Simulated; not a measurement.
Consider Fe$_{15}$Co.

Input

```
crystal:
  lattice:
    - [5.5812746338, 0.0, 0.0]
    - [0.0, 5.5812746338, 0.0]
    - [0.0, 0.0, 5.5812746338]
  atoms:
    - { symbol: Fe, position: [0.5, 0.5, 0.5], spin: 2.35 }
    - { symbol: Fe, position: [0.5, 0.0, 0.5], spin: 2.37 }
    - { symbol: Fe, position: [0.5, 0.5, 0.0], spin: 2.37 }
    - { symbol: Fe, position: [0.0, 0.5, 0.5], spin: 2.37 }
    - { symbol: Fe, position: [0.5, 0.0, 0.0], spin: 2.36 }
    - { symbol: Fe, position: [0.0, 0.0, 0.5], spin: 2.36 }
    - { symbol: Fe, position: [0.0, 0.5, 0.0], spin: 2.36 }
    - { symbol: Fe, position: [0.2499872519, 0.2499872519, 0.2499872519], spin: 2.47 }
    - { symbol: Fe, position: [0.2499872519, 0.7500127481, 0.2499872519], spin: 2.47 }
    - { symbol: Fe, position: [0.2499872519, 0.2499872519, 0.7500127481], spin: 2.47 }
    - { symbol: Fe, position: [0.7500127481, 0.2499872519, 0.2499872519], spin: 2.47 }
    - { symbol: Fe, position: [0.7500127481, 0.7500127481, 0.2499872519], spin: 2.47 }
    - { symbol: Fe, position: [0.2499872519, 0.7500127481, 0.7500127481], spin: 2.47 }
    - { symbol: Fe, position: [0.7500127481, 0.2499872519, 0.7500127481], spin: 2.47 }
    - { symbol: Fe, position: [0.7500127481, 0.7500127481, 0.7500127481], spin: 2.47 }
    - { symbol: Co, position: [0.0, 0.0, 0.0], spin: 1.91 }
basis:
  ecutwfc: 420
kpoints:
  mp_grid: { grid: [6, 6, 6] }
  band_path:
    path:
      - [[0.0, 0.0, 0.0], [0.0, 0.5, 0.0], [0.5, 0.5, 0.0], [0.0, 0.0, 0.0], [0.5, 0.5, 0.5], [0.0, 0.5, 0.0]]
      - [[0.5, 0.5, 0.5], [0.5, 0.5, 0.0]]
    npoints: 10
hamiltonian:
  xc: pbesol
scf:
  occupations: { method: gaussian, width: 0.1 }
  n_extra_bands: 40
output:
  forces: true
  stress: true
  eigenvalues: true
  populations: true
  dos: { projected: true, de: 0.02, nscf_kmesh: { grid: [9, 9, 9] } }
  bader: false
  write_density: true
  write_potential: true
  elf: true
  volumetric_format: npy
magnetization:
  spin_polarized: true
checkpoint:
  read: start.run
  write: ck
  compress: false
  write_wavefunctions: false
  write_every: 100000
```

Run with:

```sh
dft run input.yaml --threads 4 --pin off --max-ram 10240MiB --backend cpu --events-out ev --progress --plain --runs-dir out
```

Below, planes, directions and counts refer to the conventional cell (a = 5.58 Å, b = 5.58 Å, c = 5.58 Å, α = 90.00°, β = 90.00°, γ = 90.00°).

Space group Pm-3m; a cell that goes back to a database of computed crystals (as listed there, or changed since), not necessarily the ambient phase; spin-polarised.

Theory: DFT PBEsol, scalar-relativistic, plane waves, PAW.

Question: What can the converged valence pseudo-density, electron localisation function and spin density tell about the bonding?

Answer: Fe–Co (2.42 Å): the density is about 0.38 e/Å³ at the midpoint; the ELF is about 0.25 at the midpoint (no localised pair shows between them).
Fe–Fe (2.42 Å): ρ is about 0.38 e/Å³ halfway; the ELF is about 0.25 at the midpoint: no localised pair shows between them.
The largest spin moments sit on Fe: +2.2 μB (×15); Co: +1.7 μB in one cell of 16 atoms: parallel moments (a ferromagnetic arrangement) in this solution. The cell of the calculation (16 atoms) carries 34.2 μB of net spin moment.

Question: Metal or insulator at this level of theory?

Answer: It is gapless in this calculation (a metal or semimetal).

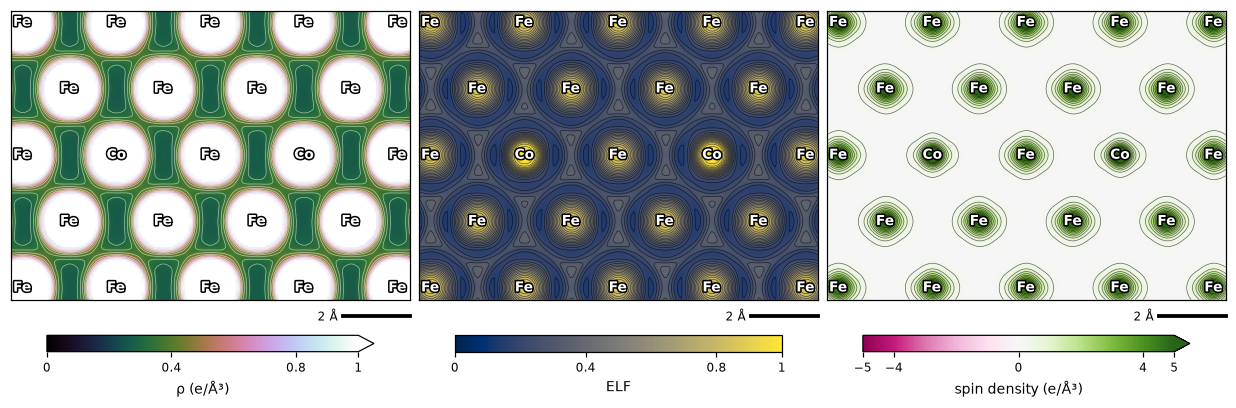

Computed valence pseudo-density, electron localisation function and spin density on the (101̄) plane of the conventional cell, in this order. 

In a PAW calculation such maps are meaningful between the atoms, not at the nuclei.

The run behind this (16 atoms in its input, 2 SCF iterations) took 2.8 min of wall time on 4 threads of Intel Xeon at 2.5 GHz (Skylake/Cascade Lake), with a peak memory of 2.1 GiB. The host was shared, so the time is rough. The program was a development build.
